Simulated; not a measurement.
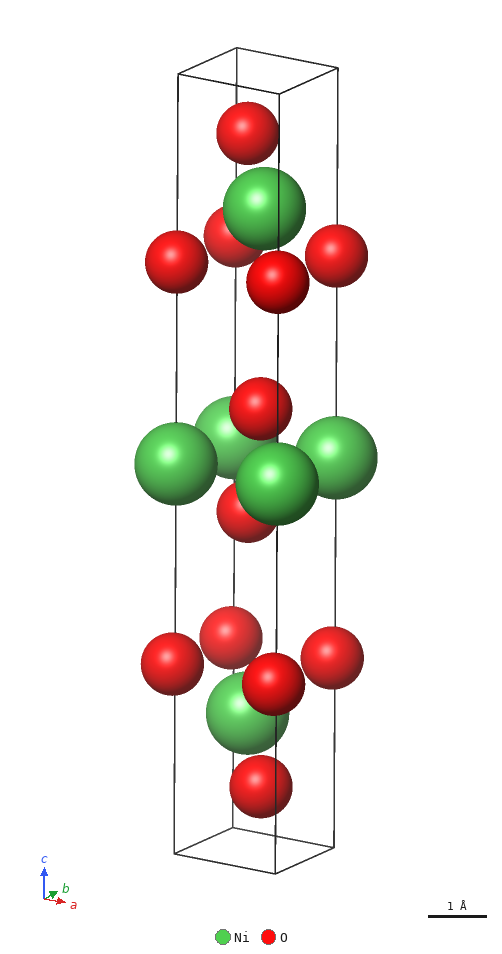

Spheres-only drawing of the structure, looking slightly off an axis. The edges of the drawn cell (a repeat of the simulation cell) are marked.

The cell is given by a = 2.79 Å, b = 2.83 Å, c = 13.67 Å, α = 89.19°, β = 89.88°, γ = 120.14°.

What is the chemical formula?

NiO$_{2}$. The cell holds 3 Ni, 6 O, counting shared atoms by their share.

Name the symmetric structure of which this is a distorted version.

It is a distorted form of a rhombohedral (trigonal R) structure, space group R-3m (No. 166) within 0.25 Å: cadmium chloride (CdCl₂) type.

The cell started as a structure as deposited in the Crystallography Open Database. The cell was then strained or its atoms displaced on purpose. It was the input of a calculation with the program.

At this level of theory the cell isn't at rest (stretched, at -16 GPa and force components up to 2.5 eV/Å), so its distances can differ from those at equilibrium, the more so the softer the solid.

Timing: the PBE single point behind this (3 atoms in its input) took 19 s of wall time on one thread of Intel Xeon at 2.5 GHz (Skylake/Cascade Lake), with a peak memory of 0.4 GiB. The host was shared, and the program was a development build.
